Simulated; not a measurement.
**Si₁₂BC₁₂Cl₃: geometry relaxation (part 1 of 3)**

The run: geometry relaxation of Si₁₂BC₁₂Cl₃ (slab, 28 atoms in the cell). Method and program: DFT PBE+D3(BJ), scalar-relativistic, plane waves, PAW, no spin polarisation.

The structure derives from an entry of the Crystallography Open Database. The input holds or restrains some coordinates. Forces given for the steps count only the free coordinates. It belongs to a series of runs on one base structure; here: 1 BCl3 a cell, tilted, over a hollow C-Si site.

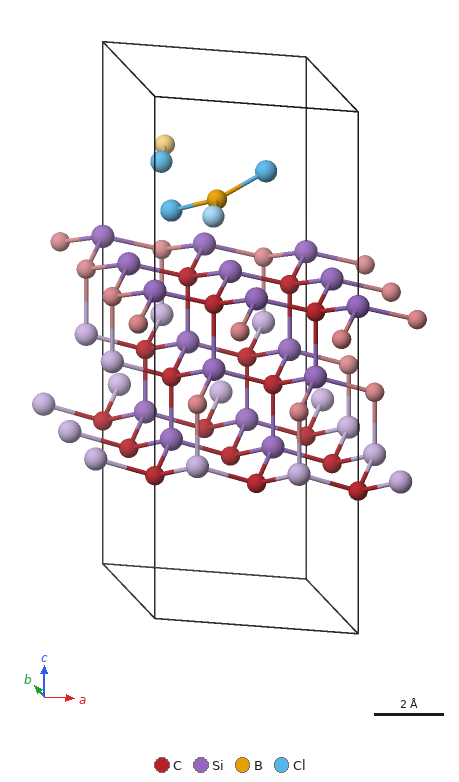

**Figure 1.** The starting structure (ball-and-stick view of the cell of the calculation, with the vacuum cut short, seen slightly off an axis; neighbours outside the cell are drawn fainter). An atom can appear more than once, as a periodic image.

Key numbers

| quantity | value |
| --- | --- |
| outcome | converged under the restraints of the input |
| electrons treated | 120 |
| free energy | −14037.4770 eV |
| work function, top face | 4.29 eV |
| work function, bottom face | 6.74 eV |
| Fermi energy | 0.451 eV |
| gap on the k-point mesh | none (metallic) |
| final volume | 815.23 Å³ |
| work function (upper face) | 4.29 eV |
| largest force (length of the vector) at the end, held atoms and coordinates included | 3.271 eV/Å |
| hardware | 2 threads of Intel Xeon @ 2.90GHz (Ice Lake), 16 GiB of memory available, shared host |
| wall time | 6 min (CPU time 12 min) |
| peak memory | 1.4 GiB |

The input
```yaml
crystal:
  lattice:
    - [6.1499993385, 0.0, 0.0]
    - [-3.0749996692, 5.3260556604, 0.0]
    - [0.0, 0.0, 24.8886351117]
  atoms:
    - { symbol: C, position: [0.5, 0.0, 0.3214318489] }
    - { symbol: C, position: [0.5, 0.5, 0.3214318489] }
    - { symbol: C, position: [0.0, 0.0, 0.3214318489] }
    - { symbol: C, position: [0.0, 0.5, 0.3214318489] }
    - { symbol: Si, position: [0.1666666667, 0.8333333333, 0.3466514592] }
    - { symbol: Si, position: [0.1666666667, 0.3333333333, 0.3466514592] }
    - { symbol: Si, position: [0.6666666667, 0.8333333333, 0.3466514592] }
    - { symbol: Si, position: [0.6666666667, 0.3333333333, 0.3466514592] }
    - { symbol: C, position: [0.6666666667, 0.8333333333, 0.4223102902] }
    - { symbol: C, position: [0.6666666667, 0.3333333333, 0.4223102902] }
    - { symbol: C, position: [0.1666666667, 0.8333333333, 0.4223102902] }
    - { symbol: C, position: [0.1666666667, 0.3333333333, 0.4223102902] }
    - { symbol: Si, position: [0.3333333333, 0.6666666667, 0.4456983114] }
    - { symbol: Si, position: [0.3333333333, 0.1666666667, 0.4456983114] }
    - { symbol: Si, position: [0.8333333333, 0.6666666667, 0.4456983114] }
    - { symbol: Si, position: [0.8333333333, 0.1666666667, 0.4456983114] }
    - { symbol: C, position: [0.8333333333, 0.6666666667, 0.5247456581] }
    - { symbol: C, position: [0.8333333333, 0.1666666667, 0.5247456581] }
    - { symbol: C, position: [0.3333333333, 0.6666666667, 0.5247456581] }
    - { symbol: C, position: [0.3333333333, 0.1666666667, 0.5247456581] }
    - { symbol: Si, position: [0.5, 0.5, 0.5455532615] }
    - { symbol: Si, position: [0.5, 0.0, 0.5455532615] }
    - { symbol: Si, position: [0.0, 0.5, 0.5455532615] }
    - { symbol: Si, position: [0.0, 0.0, 0.5455532615] }
    - { symbol: B, position: [0.3636839521, 0.2264322562, 0.6486043123] }
    - { symbol: Cl, position: [0.1666666667, 0.3333333333, 0.6243040645] }
    - { symbol: Cl, position: [0.660318469, 0.4404489642, 0.6741059116] }
    - { symbol: Cl, position: [0.2640536953, -0.0944803302, 0.6473949249] }
basis:
  ecutwfc: 420
kpoints:
  mp_grid: { grid: [3, 3, 1] }
hamiltonian:
  xc: pbe
  dispersion: d3bj
scf:
  occupations: { method: gaussian, width: 0.05 }
output:
  forces: true
  eigenvalues: true
relax:
  adjacent_minimum: "off"
  f_tol: 0.04
  max_steps: 100
  constraints: [{ sites: [0, 1, 2, 3, 4, 5, 6, 7, 8, 9, 10, 11] }]
efield:
  axis: 3
  dipole_correction: true
  ramp_width: 0.04
```

Launched with:
```bash
dft run input.yaml --threads 2 --pin off --max-ram 6144MiB --backend cpu --events-out ev --progress --plain --runs-dir out
```

Log
```
Engine: dft, x86_64-unknown-linux-gnu
Pseudopotentials: kind: paw
Pseudopotential: C, paw, valence charge 4, recommended cutoff 420 eV (normal), C.paw
Pseudopotential: Si, paw, valence charge 4, recommended cutoff 420 eV (normal), Si.paw
Pseudopotential: B, paw, valence charge 3, recommended cutoff 420 eV (normal), B.paw
Pseudopotential: Cl, paw, valence charge 7, recommended cutoff 420 eV (normal), Cl.paw
Functional definition: PBE
  parameter kappa = 0.804
  parameter beta = 0.06672455060314922
  exchange = pbe_x(kappa = kappa, mu = beta*pi^2/3)
  correlation = pbe_c(beta = beta)
Crystal: 28 atoms, lattice volume = 815.233 Å³
Basis set: ecut = 420 eV, 15977 PW (Γ), exchange–correlation on 90×90×360 points (8 copies of the dense FFT grid, shifted against one another)
Bands: 88, of which v1, the nominal top of the filled ones, is band 60 counted from 1 (59 counted from 0)
Symmetry: 1 space group operations
Space group: P1 (ITA 1), of the structure as read, at distance tolerance 9.3e-5 Å
k-points: 5 of 9 (time reversal used)
Non-local potential: C, projectors of the file, l = 0: 2, l = 1: 2, l = 2: 1
Non-local potential: Si, projectors of the file, l = 0: 2, l = 1: 2, l = 2: 2
Non-local potential: B, projectors of the file, l = 0: 2, l = 1: 2, l = 2: 1
Non-local potential: Cl, projectors of the file, l = 0: 2, l = 1: 2, l = 2: 2
PAW form: soft (Blöchl's): semilocal exchange-correlation on the pseudo side does not see the compensation charge
PAW one-centre angular grid: C, 110 points (default); XC on 64 Gauss nodes
PAW one-centre angular grid: Si, 110 points (default); XC on 64 Gauss nodes
PAW one-centre angular grid: B, 110 points (default); XC on 64 Gauss nodes
PAW one-centre angular grid: Cl, 110 points (default); XC on 64 Gauss nodes
Initial density: superposition of atomic densities (neutral atoms: chi_scale 0, normalization atom), corrected by the library's trained network
Initial wavefunctions: pseudopotential atomic-orbital guess
Functional: x = pbe(κ = 0.804, μ = 0.2195149727645171), c = pbe(β = 0.06672455060314922)
SCF iter   1: F=—  HF=-14033.700830 eV  |F-HF|=—  |Δ(HF+E_count)|=         —  Δρ=5.12e-3  dr2=1.14e0  ethr=1.77e-3  p=0.648 e·Å  D=1.44e-1 V/Å  ΔV_dip=-3.58 eV  dr2_dipole=2.28e-1  V_vac-E_F(+/−)=3.79/7.37 eV  ⟨swp⟩=8.2  Hψ=2597  notcnv=0  defer=74
efield: sawtooth ramp at fractional position 0.9778 (placed from the atoms, in the widest stretch of the axis that holds none; the zero of the levels goes with the place), width 0.0400; the density the first Hamiltonian is built on has a dipole p = 0.648 e·Å; the dipole correction subtracts the counter field D = 1.44e-1 V/Å, which shifts the + side's vacuum level by -3.58 eV against the − side's; the planar-averaged density in the ramp window peaks in size at 3.9e-5 e/Å³
preconditioner: auto → LDOS  [insulator: Δε(μ)=0.119 eV  Ē_g=11.050 eV  σ=0.050 eV  W_gap=0.90  n_scr=92 (ndim 8)  ℏωp=14.2 eV  f_vac=0.542  D(μ)=5.29/eV (n_scr^D=8)  ε∞_Penn≈2.7  β→1.0]
SCF iter   2: F=—  HF=-14033.606484 eV  |F-HF|=—  |Δ(HF+E_count)|=   9.43e-2  Δρ=4.30e-3  dr2=1.50e0  ethr=9.46e-4  p=0.616 e·Å  D=1.37e-1 V/Å  ΔV_dip=-3.40 eV  dr2_dipole=6.87e-1  V_vac-E_F(+/−)=3.43/6.84 eV  ⟨swp⟩=3.2  Hψ=818  notcnv=0  defer=109
SCF iter   3: F=—  HF=-14033.573047 eV  |F-HF|=—  |Δ(HF+E_count)|=   3.34e-2  Δρ=1.69e-3  dr2=4.04e-1  ethr=9.46e-4  p=0.591 e·Å  D=1.31e-1 V/Å  ΔV_dip=-3.26 eV  dr2_dipole=1.73e-1  V_vac-E_F(+/−)=3.58/6.84 eV  ⟨swp⟩=2.0  Hψ=336  notcnv=0  defer=109
SCF iter   4: F=—  HF=-14033.568208 eV  |F-HF|=—  |Δ(HF+E_count)|=   4.84e-3  Δρ=7.10e-4  dr2=4.20e-2  ethr=3.37e-4  p=0.588 e·Å  D=1.31e-1 V/Å  ΔV_dip=-3.25 eV  dr2_dipole=1.43e-2  V_vac-E_F(+/−)=3.54/6.79 eV  ⟨swp⟩=1.0  Hψ=438  notcnv=0  defer=109
SCF iter   5: F=—  HF=-14033.565799 eV  |F-HF|=—  |Δ(HF+E_count)|=   2.41e-3  Δρ=1.79e-4  dr2=1.07e-3  ethr=3.50e-5  p=0.585 e·Å  D=1.30e-1 V/Å  ΔV_dip=-3.23 eV  dr2_dipole=2.86e-6  V_vac-E_F(+/−)=3.52/6.75 eV  ⟨swp⟩=2.0  Hψ=510  notcnv=0  defer=109
SCF iter   6: F=—  HF=-14033.565893 eV  |F-HF|=—  |Δ(HF+E_count)|=   9.38e-5  Δρ=8.63e-5  dr2=2.39e-4  ethr=8.95e-7  p=0.583 e·Å  D=1.29e-1 V/Å  ΔV_dip=-3.22 eV  dr2_dipole=9.38e-5  V_vac-E_F(+/−)=3.52/6.74 eV  ⟨swp⟩=2.0  Hψ=669  notcnv=0  defer=109
SCF iter   7: F=—  HF=-14033.565900 eV  |F-HF|=—  |Δ(HF+E_count)|=   6.79e-6  Δρ=3.60e-5  dr2=4.48e-5  ethr=2.00e-7  p=0.583 e·Å  D=1.29e-1 V/Å  ΔV_dip=-3.22 eV  dr2_dipole=1.88e-5  V_vac-E_F(+/−)=3.52/6.73 eV  ⟨swp⟩=2.0  Hψ=542  notcnv=0  defer=109
SCF iter   8: F=-14033.565899 eV  HF=-14033.565900 eV  |F-HF|=8.94e-7  |Δ(HF+E_count)|=   4.52e-7  Δρ=1.06e-5  dr2=2.86e-6  ethr=3.33e-8  p=0.582 e·Å  D=1.29e-1 V/Å  ΔV_dip=-3.22 eV  dr2_dipole=3.00e-7  V_vac-E_F(+/−)=3.52/6.73 eV  ⟨swp⟩=27.6  Hψ=3472  notcnv=0
SCF 1 converged in 8 iterations: F = -14033.565899 eV  dr2 = 2.86e-6
  greatest PAW one-centre occupation: 0.911 electrons in one spin orbital (limit 2), on the Cl atom at site 27 (counted from 0), in its partial waves of l = 0
relax step   1: F+E_penalty+E_count = -14033.56589913 eV  Δ(F+E_penalty+E_count) = +0.000e0 eV  max|allowed force component| = 2.052e0 eV/Å  Δτ_max = 0.0000 Å  (8 SCF iters, dr2 threshold 4.00e-5 eV, accepted)
Initial density: handed on by an earlier stage of this run
Initial wavefunctions: those handed on with the density
iter 1 solved again at ethr=2.12e-3 eV; its pass at ethr=3.10e-3 eV (dr2=2.54e0 eV) is discarded
SCF iter   1: F=—  HF=-14034.253415 eV  |F-HF|=—  |Δ(HF+E_count)|=         —  Δρ=6.44e-3  dr2=3.19e0  ethr=2.12e-3  p=0.582 e·Å  D=1.29e-1 V/Å  ΔV_dip=-3.22 eV  dr2_dipole=1.63e0  V_vac-E_F(+/−)=3.54/6.76 eV  ⟨swp⟩=1.0  Hψ=1591  notcnv=0  defer=109
efield: sawtooth ramp at fractional position 0.9778 (handed on by an earlier solve), width 0.0400; the density the first Hamiltonian is built on has a dipole p = 0.582 e·Å; the dipole correction subtracts the counter field D = 1.29e-1 V/Å, which shifts the + side's vacuum level by -3.22 eV against the − side's; the planar-averaged density in the ramp window peaks in size at 1.4e-7 e/Å³
preconditioner: auto → LDOS  [insulator: Δε(μ)=0.057 eV  Ē_g=10.991 eV  σ=0.050 eV  W_gap=0.58  n_scr=92 (ndim 8)  ℏωp=14.2 eV  f_vac=0.539  D(μ)=15.11/eV (n_scr^D=80)  ε∞_Penn≈2.7  β→1.0]
SCF iter   2: F=—  HF=-14034.169164 eV  |F-HF|=—  |Δ(HF+E_count)|=   8.43e-2  Δρ=3.27e-3  dr2=9.64e-1  ethr=2.12e-3  p=0.485 e·Å  D=1.08e-1 V/Å  ΔV_dip=-2.68 eV  dr2_dipole=4.10e-1  V_vac-E_F(+/−)=4.05/6.73 eV  ⟨swp⟩=2.0  Hψ=357  notcnv=0  defer=109
SCF iter   3: F=—  HF=-14034.152685 eV  |F-HF|=—  |Δ(HF+E_count)|=   1.65e-2  Δρ=9.06e-4  dr2=3.02e-2  ethr=8.04e-4  p=0.498 e·Å  D=1.11e-1 V/Å  ΔV_dip=-2.75 eV  dr2_dipole=7.89e-3  V_vac-E_F(+/−)=3.98/6.73 eV  ⟨swp⟩=1.8  Hψ=537  notcnv=0  defer=109
SCF iter   4: F=—  HF=-14034.146259 eV  |F-HF|=—  |Δ(HF+E_count)|=   6.43e-3  Δρ=1.97e-4  dr2=6.23e-4  ethr=2.51e-5  p=0.500 e·Å  D=1.11e-1 V/Å  ΔV_dip=-2.76 eV  dr2_dipole=8.72e-5  V_vac-E_F(+/−)=3.97/6.73 eV  ⟨swp⟩=2.2  Hψ=636  notcnv=0  defer=109
SCF iter   5: F=—  HF=-14034.146307 eV  |F-HF|=—  |Δ(HF+E_count)|=   4.77e-5  Δρ=7.10e-5  dr2=1.51e-4  ethr=5.20e-7  p=0.498 e·Å  D=1.11e-1 V/Å  ΔV_dip=-2.75 eV  dr2_dipole=3.46e-5  V_vac-E_F(+/−)=3.97/6.72 eV  ⟨swp⟩=2.0  Hψ=599  notcnv=0  defer=109
SCF iter   6: F=-14034.146312 eV  HF=-14034.146317 eV  |F-HF|=4.72e-6  |Δ(HF+E_count)|=   9.53e-6  Δρ=2.67e-5  dr2=1.14e-5  ethr=8.33e-8  p=0.498 e·Å  D=1.11e-1 V/Å  ΔV_dip=-2.75 eV  dr2_dipole=1.45e-6  V_vac-E_F(+/−)=3.97/6.72 eV  ⟨swp⟩=21.8  Hψ=3315  notcnv=0
SCF 2 converged in 6 iterations: F = -14034.146312 eV  dr2 = 1.14e-5
relax step   2: F+E_penalty+E_count = -14034.14631189 eV  Δ(F+E_penalty+E_count) = -5.804e-1 eV  max|allowed force component| = 1.328e0 eV/Å  Δτ_max = 0.1957 Å  (6 SCF iters, dr2 threshold 1.00e-4 eV, accepted)
[... from here on the SCF iterations and repeated set-up lines of each step are left out, up to the last step ...]
SCF 3 converged in 7 iterations: F = -14034.626860 eV  dr2 = 4.70e-5
relax step   3: F+E_penalty+E_count = -14034.62686031 eV  Δ(F+E_penalty+E_count) = -4.805e-1 eV  max|allowed force component| = 1.656e0 eV/Å  Δτ_max = 0.1996 Å  (7 SCF iters, dr2 threshold 1.00e-4 eV, accepted)
SCF 4 converged in 8 iterations: F = -14035.379323 eV  dr2 = 2.16e-5
relax step   4: F+E_penalty+E_count = -14035.37932324 eV  Δ(F+E_penalty+E_count) = -7.525e-1 eV  max|allowed force component| = 2.411e0 eV/Å  Δτ_max = 0.1951 Å  (8 SCF iters, dr2 threshold 1.00e-4 eV, accepted)
SCF 5 converged in 7 iterations: F = -14036.047509 eV  dr2 = 4.63e-5
relax step   5: F+E_penalty+E_count = -14036.04750885 eV  Δ(F+E_penalty+E_count) = -6.682e-1 eV  max|allowed force component| = 1.856e0 eV/Å  Δτ_max = 0.1975 Å  (7 SCF iters, dr2 threshold 1.00e-4 eV, accepted)
SCF 6 converged in 8 iterations: F = -14036.458602 eV  dr2 = 4.98e-5
relax step   6: F+E_penalty+E_count = -14036.45860163 eV  Δ(F+E_penalty+E_count) = -4.111e-1 eV  max|allowed force component| = 8.451e-1 eV/Å  Δτ_max = 0.1949 Å  (8 SCF iters, dr2 threshold 1.00e-4 eV, accepted)
SCF 7 converged in 8 iterations: F = -14036.741653 eV  dr2 = 5.74e-5
relax step   7: F+E_penalty+E_count = -14036.74165314 eV  Δ(F+E_penalty+E_count) = -2.831e-1 eV  max|allowed force component| = 5.255e-1 eV/Å  Δτ_max = 0.1950 Å  (8 SCF iters, dr2 threshold 1.00e-4 eV, accepted)
SCF 8 converged in 8 iterations: F = -14036.944419 eV  dr2 = 4.15e-5
relax step   8: F+E_penalty+E_count = -14036.94441930 eV  Δ(F+E_penalty+E_count) = -2.028e-1 eV  max|allowed force component| = 4.351e-1 eV/Å  Δτ_max = 0.1949 Å  (8 SCF iters, dr2 threshold 5.72e-5 eV, accepted)
SCF 9 converged in 7 iterations: F = -14037.116821 eV  dr2 = 3.16e-5
relax step   9: F+E_penalty+E_count = -14037.11682127 eV  Δ(F+E_penalty+E_count) = -1.724e-1 eV  max|allowed force component| = 4.103e-1 eV/Å  Δτ_max = 0.1939 Å  (7 SCF iters, dr2 threshold 7.32e-5 eV, accepted)
SCF 10 converged in 7 iterations: F = -14037.272962 eV  dr2 = 5.50e-5
relax step  10: F+E_penalty+E_count = -14037.27296164 eV  Δ(F+E_penalty+E_count) = -1.561e-1 eV  max|allowed force component| = 4.794e-1 eV/Å  Δτ_max = 0.1950 Å  (7 SCF iters, dr2 threshold 1.00e-4 eV, accepted)
SCF 11 converged in 8 iterations: F = -14037.436663 eV  dr2 = 8.44e-5
relax step  11: F+E_penalty+E_count = -14037.43666274 eV  Δ(F+E_penalty+E_count) = -1.637e-1 eV  max|allowed force component| = 2.866e-1 eV/Å  Δτ_max = 0.2000 Å  (8 SCF iters, dr2 threshold 1.00e-4 eV, accepted)
SCF 12 converged in 9 iterations: F = -14037.440411 eV  dr2 = 2.65e-5
relax step  12: F+E_penalty+E_count = -14037.44041100 eV  Δ(F+E_penalty+E_count) = -3.748e-3 eV  max|allowed force component| = 7.508e-1 eV/Å  Δτ_max = 0.1946 Å  (9 SCF iters, dr2 threshold 2.94e-5 eV, accepted)
SCF 13 converged in 5 iterations: F = -14037.476148 eV  dr2 = 7.21e-5
relax step  13: F+E_penalty+E_count = -14037.47614826 eV  Δ(F+E_penalty+E_count) = -3.574e-2 eV  max|allowed force component| = 4.218e-2 eV/Å  Δτ_max = 0.0810 Å  (5 SCF iters, dr2 threshold 1.00e-4 eV, accepted)
SCF 14 converged in 8 iterations: F = -14037.476205 eV  dr2 = 1.71e-8
relax step  14: F+E_penalty+E_count = -14037.47620485 eV  Δ(F+E_penalty+E_count) = -5.659e-5 eV  max|allowed force component| = 4.216e-2 eV/Å  Δτ_max = 0.0000 Å  (8 SCF iters, accepted)
SCF 15 converged in 9 iterations: F = -14037.476360 eV  dr2 = 7.88e-8
relax step  15: F+E_penalty+E_count = -14037.47636035 eV  Δ(F+E_penalty+E_count) = -1.555e-4 eV  max|allowed force component| = 5.066e-2 eV/Å  Δτ_max = 0.0363 Å  (9 SCF iters, accepted)
SCF 16 converged in 6 iterations: F = -14037.476515 eV  dr2 = 2.01e-6
relax step  16: F+E_penalty+E_count = -14037.47651477 eV  Δ(F+E_penalty+E_count) = -1.544e-4 eV  max|allowed force component| = 4.625e-2 eV/Å  Δτ_max = 0.0267 Å  (6 SCF iters, dr2 threshold 2.56e-6 eV, accepted)
SCF 17 converged in 6 iterations: F = -14037.477019 eV  dr2 = 1.16e-6
relax step  17: F+E_penalty+E_count = -14037.47701897 eV  Δ(F+E_penalty+E_count) = -5.042e-4 eV  max|allowed force component| = 1.088e-2 eV/Å  Δτ_max = 0.0145 Å  (6 SCF iters, dr2 threshold 1.78e-6 eV, accepted)
iter 1 solved again at ethr=9.42e-10 eV; its pass at ethr=3.10e-3 eV (dr2=1.13e-6 eV) is discarded
```
